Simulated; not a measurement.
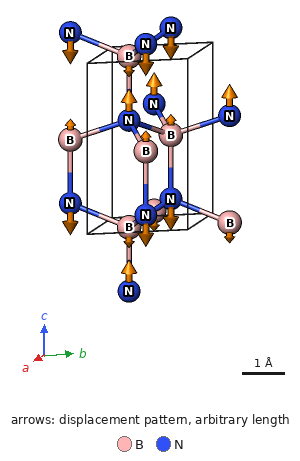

Phonons of a crystal of BN relaxed at 18 GPa, at the zone centre. The optical levels lie at 472 (×2), 1024 (×2), 1026, 1086, 1115 (×2), 1150 cm⁻¹. One mode is drawn. Displacements are drawn as orange arrows; their common scale and sign are arbitrary. Style: ball-and-stick. Shown: the cell of the calculation, slightly off an axis.

All numbers below come from DFT PBEsol, scalar-relativistic, plane waves, PAW. Settings: plane-wave cutoff 420 eV; k-point mesh 12 × 12 × 6; occupations fixed; target pressure 18 GPa; no spin polarisation.

Frequencies are those without the non-analytic (LO–TO) term.

> To which level does it belong?

The level at 1026 cm⁻¹. This is the B₁ mode, optical level 3 of 6, counted from below, silent by symmetry (neither infrared- nor Raman-active). All motion is along c; atoms of one kind move against one another, with no net shift of any sublattice; of the bonds it mainly stretches B–N, some lengthening while others shorten; the kinetic energy is shared as N 84 %, B 16 %.

A run of the PBEsol phonon calculation behind this needed 73 s of wall time on one thread of Arm Neoverse V2, with a peak memory of 0.58 GiB. Launch command: `dft run input.yaml --threads 1 --pin off --max-ram 3072MiB --backend cpu --events-out ev --progress --plain --runs-dir out`. The host was shared with other jobs. The program was a development build.
